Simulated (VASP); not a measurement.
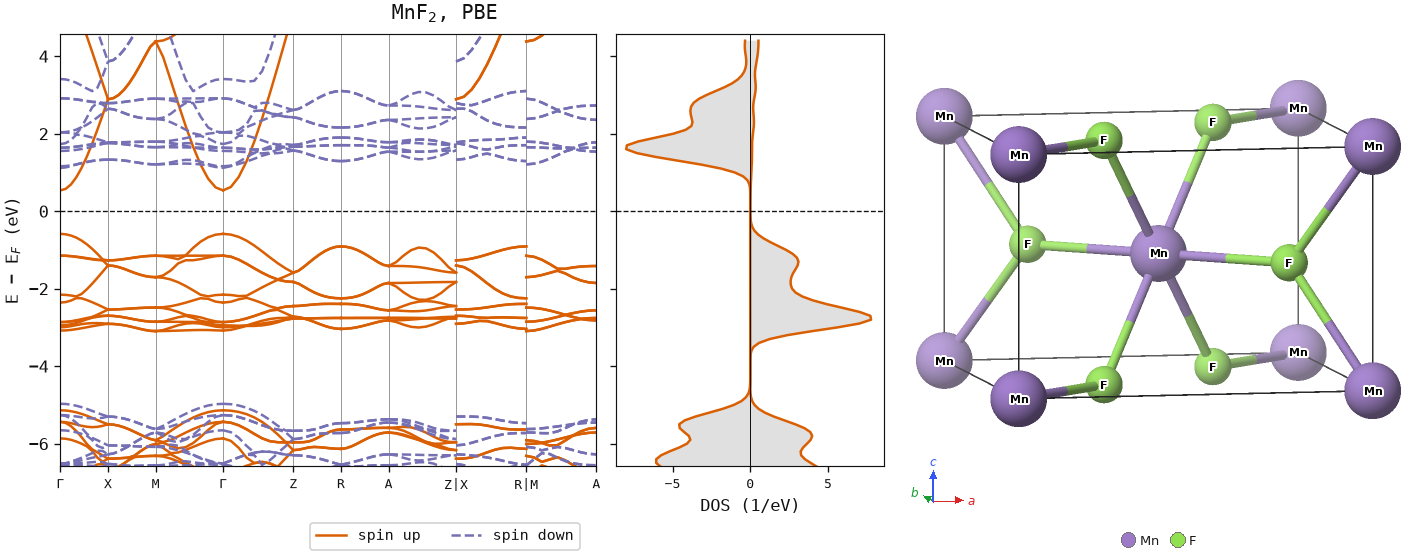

Band structure and density of states, beside the structure. Energies are counted from the Fermi level. Spin-down states are drawn negative. The DOS curve is built from the levels of the k mesh with Gaussians 0.55 eV wide, which also blur the band edges; ripples of that width can come from the mesh.

The VASP input:

POSCAR:
```
MnF2
1.0
    4.8738000000      0.0000000000      0.0000000000
    0.0000000000      4.8738000000      0.0000000000
    0.0000000000      0.0000000000      3.3107000000
Mn F
2 4
Direct
    0.5000000000      0.5000000000      0.5000000000
    0.0000000000      0.0000000000      0.0000000000
    0.8053000000      0.1947000000      0.5000000000
    0.6947000000      0.6947000000      0.0000000000
    0.1947000000      0.8053000000      0.5000000000
    0.3053000000      0.3053000000      0.0000000000
```

INCAR.step1:
```
PREC = Accurate
ENCUT = 520
EDIFF = 1E-6
ISMEAR = -1
SIGMA = 0.05
LREAL = F
LASPH = T
NELM = 150
ALGO = Normal
ISIF = 2
LWAVE = F
LCHARG = T
ISPIN = 2
MAGMOM = 4 4 0 0 0 0
LORBIT = 11
LMAXMIX = 4
GGA = PE
```

KPOINTS.step1:
```
Automatic mesh
0
Gamma
  6 6 8
```

INCAR.step2:
```
PREC = Accurate
ENCUT = 520
EDIFF = 1E-6
ISMEAR = 0
SIGMA = 0.05
LREAL = F
LASPH = T
NELM = 150
ALGO = Normal
ISIF = 2
LWAVE = F
LCHARG = F
ISPIN = 2
MAGMOM = 4 4 0 0 0 0
LORBIT = 11
LMAXMIX = 4
GGA = PE
ICHARG = 11
```

KPOINTS.step2:
```
path GXMGZRAZ,XR,MA
10
line-mode
reciprocal
 0.0000000000  0.0000000000  0.0000000000  G
 0.0000000000  0.5000000000  0.0000000000  X

 0.0000000000  0.5000000000  0.0000000000  X
 0.5000000000  0.5000000000  0.0000000000  M

 0.5000000000  0.5000000000  0.0000000000  M
 0.0000000000  0.0000000000  0.0000000000  G

 0.0000000000  0.0000000000  0.0000000000  G
 0.0000000000  0.0000000000  0.5000000000  Z

 0.0000000000  0.0000000000  0.5000000000  Z
 0.0000000000  0.5000000000  0.5000000000  R

 0.0000000000  0.5000000000  0.5000000000  R
 0.5000000000  0.5000000000  0.5000000000  A

 0.5000000000  0.5000000000  0.5000000000  A
 0.0000000000  0.0000000000  0.5000000000  Z

 0.0000000000  0.5000000000  0.0000000000  X
 0.0000000000  0.5000000000  0.5000000000  R

 0.5000000000  0.5000000000  0.0000000000  M
 0.5000000000  0.5000000000  0.5000000000  A
```

System: rutile-type MnF₂, space group P4_2/mnm, 6 atoms in the cell.

Computed with VASP 6.6.1: PBE, VASP PAW PBE potentials, release 64 (Mn_pv, F), collinear spin, ferromagnetic start, no spin-orbit coupling, 6×6×8 k mesh, 520 eV cutoff, Fermi-Dirac smearing of 0.05 eV.

Question: What does the band structure say about the gap?

Answer: A semiconductor. The gap along this path is 1.12 eV and direct: both edges lie at Γ. The top filled level has spin up and the bottom empty one spin up.

Question: What do the unequal spin channels mean for the moment?

Answer: The two spin channels differ: the cell has a net moment of 10.0 μB, with spin up in the majority.

The run ends ferromagnetic, with 10.00 μB a cell. The magnetic state is the one that this start led to; another may lie lower. LDA, GGA and most meta-GGA functionals understate gaps.

Cost: the PBE band structure behind this (6 atoms in its input) took 2.9 min (wall time) on one MPI rank of Intel Xeon 6975P-C (Granite Rapids). The command was `mpirun -np 1 vasp_std > vasp.out`. The host was shared, so the time is rough.
